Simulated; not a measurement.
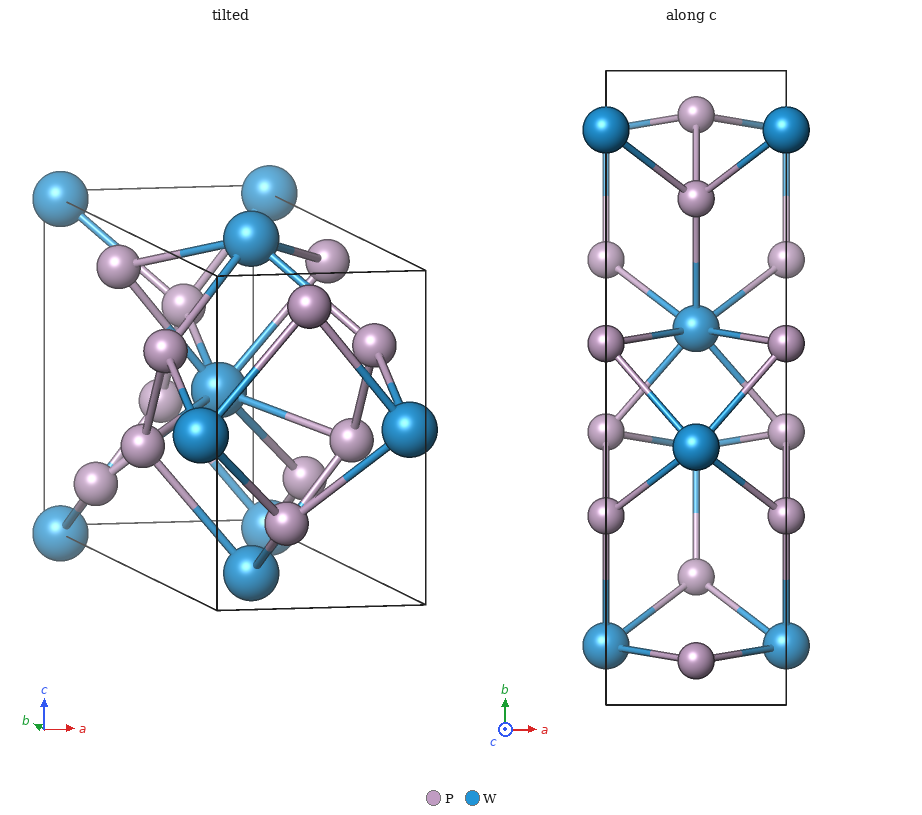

The image is a ball-and-stick drawing of a crystal, viewed slightly off an axis and along the c axis. The edges of the conventional unit cell are marked.

P₂W, space group Cmc2_1 (No. 36), a = 3.187 Å, b = 11.220 Å, c = 5.001 Å, α = 90.00°, β = 90.00°, γ = 90.00°. Provenance: a structure as deposited in the Crystallography Open Database. Earlier steps of the study, as a rule a relaxation of our own, may have changed the cell and positions, so they can lie some per cent off the listed ones. It was run through an electronic-structure code as a DFT input.

This one geometry was computed with an electronic-structure code (DFT, plane waves, PAW) at five levels of theory: PBE with spin-orbit coupling, PBEsol, PBE, LDA and r2SCAN.

**Which level gives the highest pressure at this volume, and what does that say about its equilibrium volume?**

Highest: PBE with spin-orbit coupling (0.0 GPa) and PBE (0.0 GPa), which points to the largest equilibrium volume. Lowest, with the smallest volume: LDA (-8.7 GPa). Levels within 0.5 GPa of each other can't be told apart.

**How does the band gap change with the level of theory?**

All levels give a metal.

**Collect the results in a table.**

| level | cutoff (eV) | k-mesh of the run's cell | gap (eV) | pressure (GPa) |
| --- | --- | --- | --- | --- |
| PBE with spin-orbit coupling | 420 | 10×10×6 | metal | 0.0 |
| PBEsol | 420 | 10×10×6 | metal | -5.6 |
| PBE | 420 | 10×10×6 | metal | 0.0 |
| LDA | 420 | 10×10×6 | metal | -8.7 |
| r2SCAN | 500 | 10×10×6 | metal | -2.1 |

Gaps are taken on the k-mesh, the band path or extra points of each run.

Wall time of the runs with 6 atoms in the input: LDA single point, 10 s; PBEsol single point, 10 s; r2SCAN single point, 23 s; PBE single point, 72 s; PBE single point with spin-orbit coupling, 78 s. They ran on 4 threads of Arm Neoverse V1. Launch command: `dft run input.yaml --threads 4 --pin off --max-ram 7168MiB --backend cpu --events-out ev --progress --plain --runs-dir out`. The times give a sense of scale, and aren't a controlled comparison. The hosts were shared with other jobs. The program was a development build.
